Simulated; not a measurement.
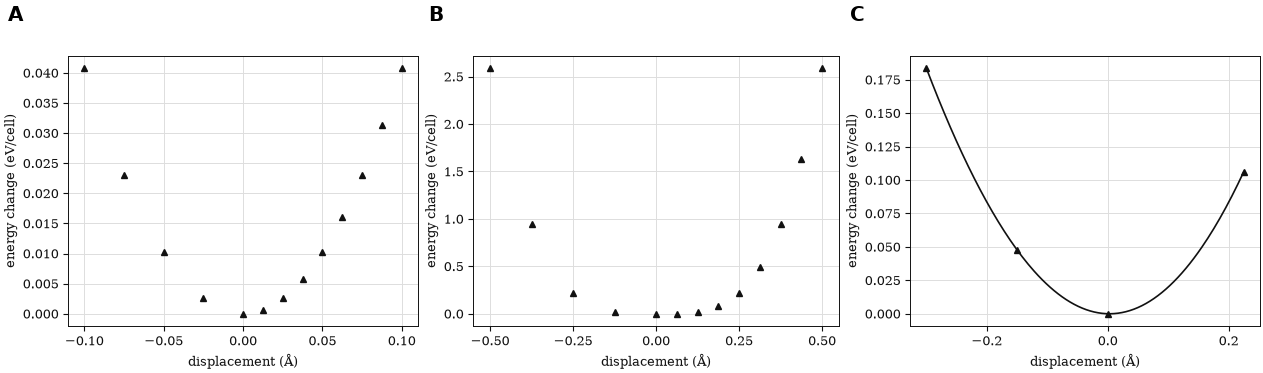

Each panel shows the energy change against displacement for one of these solids: AlRu, Pm-3m (No. 221), 13.3 Å³/atom, moved element Ru, direction [0.0, 0.0, 1.0]; TaRu, Cmmm (No. 65), 16.1 Å³/atom, moved element Ta, direction [0.70711, 0.70711, 0.0]; TiO₂, P4_2/mnm (No. 136), 10.4 Å³/atom, moved element Ti, direction [0.0, 0.0, 1.0].

Method: all atoms of one element of a crystal moved along a line, all else fixed, by plane-wave density functional theory with PAW datasets, free energies less that of the undisturbed cell, pressure positive in compression; scalar-relativistic. Level: r2SCAN, no spin polarisation.

**Which panel belongs to which solid?**

A is AlRu (energy change from 0.0000 eV/cell to 0.0408 eV/cell); B is TiO₂ (energy change from 0.00 eV/cell to 2.59 eV/cell); C is TaRu (energy change from 0.0000 eV/cell to 0.1837 eV/cell).

For TaRu, limits of the calculation: reference crystal is not relaxed.

Timing: 22 of the runs behind this (r2SCAN single point; inputs of 2 to 6 atoms) took 12 s to 4.3 min of wall time each (median 46 s), on one thread of Intel Xeon at 2.5 GHz (Skylake/Cascade Lake) or Intel Xeon at 2.7 GHz. The hosts were shared, and the program was a development build.
